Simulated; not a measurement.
**Single-point calculation of MoSe₂ (part 3 of 3)**

The same run, continued: MoSe₂ (P6₃/mmc, 6 atoms in the cell); DFT PBEsol+U, non-collinear, scalar-relativistic, plane waves, PAW, Ueff = 1 eV on Mo atom 1 d; Ueff = 1 eV on Mo atom 2 d; cutoff 420 eV, 7×7×2 k-mesh, Gaussian smearing of 0.05 eV, non-collinear spins. The structure derives from an entry of the Crystallography Open Database. It belongs to a series of runs on one base structure; here: canted directions held.

Geometry of the input (Å; fractional positions):
```
3.2880  0.0000  0.0000
-1.6440  2.8475  0.0000
0.0000  0.0000  12.9000
Mo 0.3333  0.6667  0.2500
Mo 0.6667  0.3333  0.7500
Se 0.3333  0.6667  0.6250
Se 0.6667  0.3333  0.1250
Se 0.3333  0.6667  0.8750
Se 0.6667  0.3333  0.3750
```

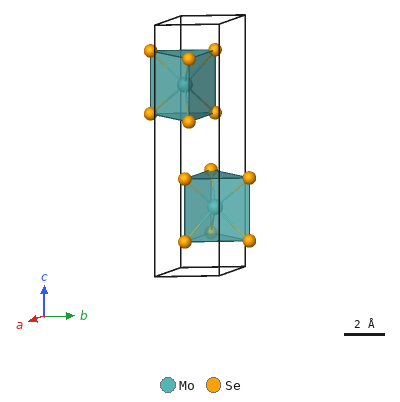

**Figure 1.** The input geometry (polyhedral view of the cell of the calculation, seen slightly off an axis; polyhedra are completed across the faces of the cell).

Log, continued:
```
  k-point 2: bands = ["-48.7184", "-48.7184", "-48.7184", "-48.7184", "-35.4805", "-35.4805", "-35.4805", "-35.4805", "-35.4803", "-35.4803", "-35.4803", "-35.4803", "-35.4799", "-35.4799", "-35.4798", "-35.4798", "-35.4794", "-35.4794", "-35.4793", "-35.4793", "-35.4405", "-35.4405", "-35.4404", "-35.4404", "-35.4403", "-35.4403", "-35.4402", "-35.4402", "-35.4394", "-35.4394", "-35.4392", "-35.4392", "-35.4390", "-35.4390", "-35.4388", "-35.4388", "-35.4238", "-35.4238", "-35.4236", "-35.4236", "-35.4204", "-35.4204", "-35.4202", "-35.4202", "-22.9152", "-22.9152", "-22.9152", "-22.9152", "-22.8023", "-22.8023", "-22.8023", "-22.8023", "-22.7602", "-22.7601", "-22.7601", "-22.7601", "-2.3582", "-2.3582", "-2.1290", "-2.1290", "-1.3719", "-1.3719", "-1.0252", "-1.0252", "6.0721", "6.0721", "7.0772", "7.0772", "8.6863", "8.6863", "8.8361", "8.8361", "8.8802", "8.8803", "9.6959", "9.6959", "9.7730", "9.7730", "9.8002", "9.8002", "10.1668", "10.1668", "10.2189", "10.2189", "10.6864", "10.6864", "11.3038", "11.3038", "11.7163", "11.7163", "11.9049", "11.9049", "14.2282", "14.2282", "14.3602", "14.3602", "14.6024", "14.6024", "14.6925", "14.6926", "14.7079", "14.7079", "14.9345", "14.9345", "15.2397", "15.2398", "15.3867", "15.3867", "18.8116", "18.8116", "19.2009", "19.2009"]
  k-point 55: bands = ["-48.6970", "-48.6970", "-48.6970", "-48.6970", "-35.4802", "-35.4802", "-35.4802", "-35.4802", "-35.4790", "-35.4790", "-35.4790", "-35.4790", "-35.4763", "-35.4763", "-35.4763", "-35.4763", "-35.4762", "-35.4762", "-35.4762", "-35.4762", "-35.4416", "-35.4416", "-35.4416", "-35.4416", "-35.4411", "-35.4411", "-35.4411", "-35.4411", "-35.4398", "-35.4398", "-35.4398", "-35.4398", "-35.4395", "-35.4395", "-35.4395", "-35.4395", "-35.4219", "-35.4219", "-35.4219", "-35.4219", "-35.4183", "-35.4183", "-35.4183", "-35.4183", "-23.0137", "-23.0137", "-23.0137", "-23.0137", "-22.8590", "-22.8589", "-22.8589", "-22.8589", "-22.8453", "-22.8453", "-22.8453", "-22.8453", "-0.6086", "-0.6086", "-0.6086", "-0.6086", "-0.3822", "-0.3822", "-0.3822", "-0.3822", "6.3082", "6.3082", "6.3082", "6.3082", "6.8848", "6.8848", "6.8848", "6.8848", "7.9397", "7.9397", "7.9397", "7.9397", "8.8800", "8.8800", "8.8800", "8.8800", "9.8037", "9.8037", "9.8037", "9.8037", "10.1180", "10.1180", "10.1180", "10.1180", "11.5405", "11.5405", "11.5405", "11.5405", "13.7828", "13.7828", "13.7828", "13.7828", "14.4566", "14.4566", "14.4566", "14.4566", "15.3247", "15.3247", "15.3247", "15.3247", "16.0399", "16.0399", "16.0399", "16.0399", "18.0817", "18.0817", "18.0817", "18.0817"]
Occupation matrices written to [file]
--- Löwdin populations: 6 sites ---
  site symbol       q [e]
     0     Mo     13.8031
     1     Mo     13.8031
     2     Se     16.0119
     3     Se     16.0119
     4     Se     16.0119
     5     Se     16.0119
  spilling = 0.003764 (of n_electrons = 92.000000)
--- Occupation matrices: 2 shells (run DFT+U table (all-electron-ortho-atomic); ε = 5.71e-4) ---
  Mo0 d_4D: site group D3h (-6m2)
  Mo0 d_4D spinor Tr n = 5.3263  λ = 0.497 0.497 0.497 0.497 0.541 0.541 0.541 0.541 0.587 0.587  [4× xz 0.50 E''(1.00) | 4× x2-y2 0.50 E'(1.00) | 2× z2 1.00 A1'(1.00)]
  specified occupation → Mo0 d_4D spinor: matrix, ‖Δ‖_F = 1.5417, Tr Δ = -3.2263, displaced = 2.4251, d_λ = 1.5136; orbital distance = 1.4142
  Mo1 d_4D: site group D3h (-6m2)
  Mo1 d_4D spinor Tr n = 5.3263  λ = 0.497 0.497 0.497 0.497 0.541 0.541 0.541 0.541 0.587 0.587  [4× xz 0.50 E''(1.00) | 4× x2-y2 0.50 E'(1.00) | 2× z2 1.00 A1'(1.00)]
  specified occupation → Mo1 d_4D spinor: matrix, ‖Δ‖_F = 1.5417, Tr Δ = -3.2263, displaced = 2.4251, d_λ = 1.5136; orbital distance = 1.4142
  Tr n, λ and their labels are of the run-group-symmetrised matrices; stabiliser: 48 of 48 elements of G0×{1,Θ} up to a turn of all spins (closed), max defect 1.6e-6 at τ = 1.2e-4
```

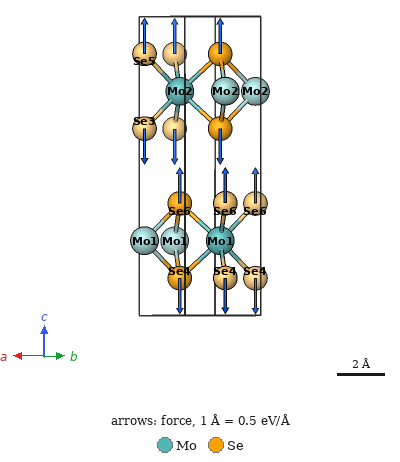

**Figure 2.** Forces on the atoms as blue arrows (ball-and-stick view of the cell of the calculation, seen at an oblique angle; neighbours outside the cell are drawn fainter; atoms are numbered from 1 in the order of the input). The largest act on all 4 Se atoms (0.79 eV/Å). The geometry is not a stationary point of this energy.

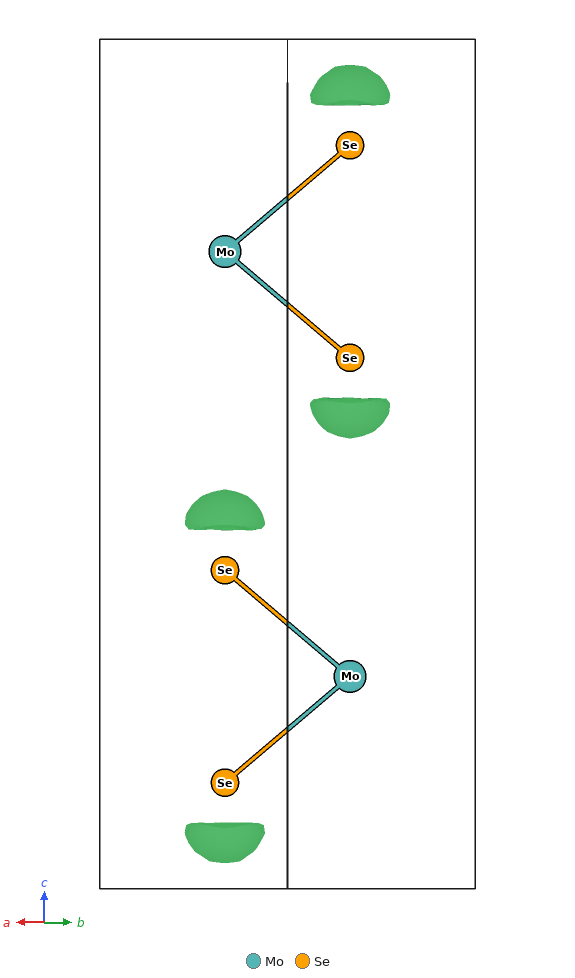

**Figure 3.** Isosurface of the ELF at 0.85 (green), seen along [110]. Only the valence region is drawn (cores and ρ < 0.01 e/Å³ removed). Sticks mark near contacts. The outline is the cell set on symmetry axes. Profiles from the grid: Mo–Se (2.49 Å): the ELF is about 0.50 at the midpoint. The fields are those of the smooth PAW valence density.

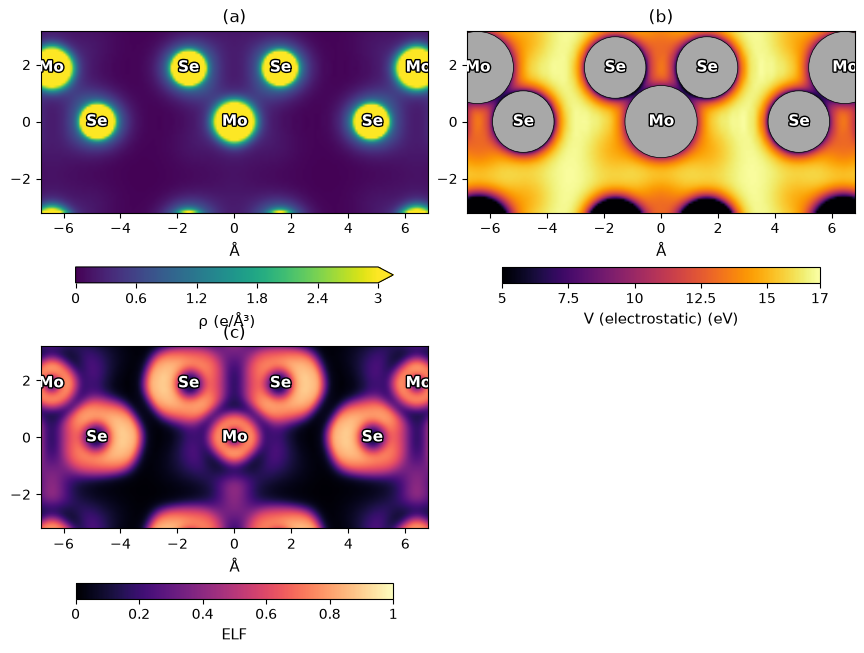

**Figure 4.** (a) valence electron density; (b) electrostatic potential (local pseudopotential plus Hartree) felt by an electron; (c) electron localisation function on the (110) plane of the conventional cell. Grey discs, where drawn, cover atomic cores. Atoms in the plane: Mo and Se. Mo–Se (2.49 Å): ρ at the midpoint is about 0.57 e/Å³; the ELF is about 0.50 at the midpoint. Away from the nuclei the density in this plane falls to 0.02 e/Å³ at its lowest. The strong features right at Mo lie inside the PAW spheres (semicore, d or f shells) and say nothing about bonding. Outside the cores the potential energy rises away from the atoms and is highest about 2.0 Å from the nearest atoms; outside the discs it spans about 12 eV, and its zero is arbitrary.

Results in brief:

```csv
quantity,value
outcome,converged
space group (tolerance 0.01 Å),P6₃/mmc (194)
electrons treated,92
free energy,−31493.5241 eV
Fermi energy,12.924 eV
gap on the k-point mesh,1.02 eV
net moment of the cell,0.00 μB
integrated absolute moment,0.00 μB
pressure,3.12 GPa
largest force (length of the vector),0.787 eV/Å
hardware,"4 threads of Intel Xeon @ 2.60GHz (Ice Lake), 24 GiB of memory available, shared host"
wall time,86 s (CPU time 5.6 min)
peak memory,1.8 GiB
```

Notes on the run: starting moments were lost or changed; the typed occupations were not kept; the SCF threshold is looser than advised for the printed stress.
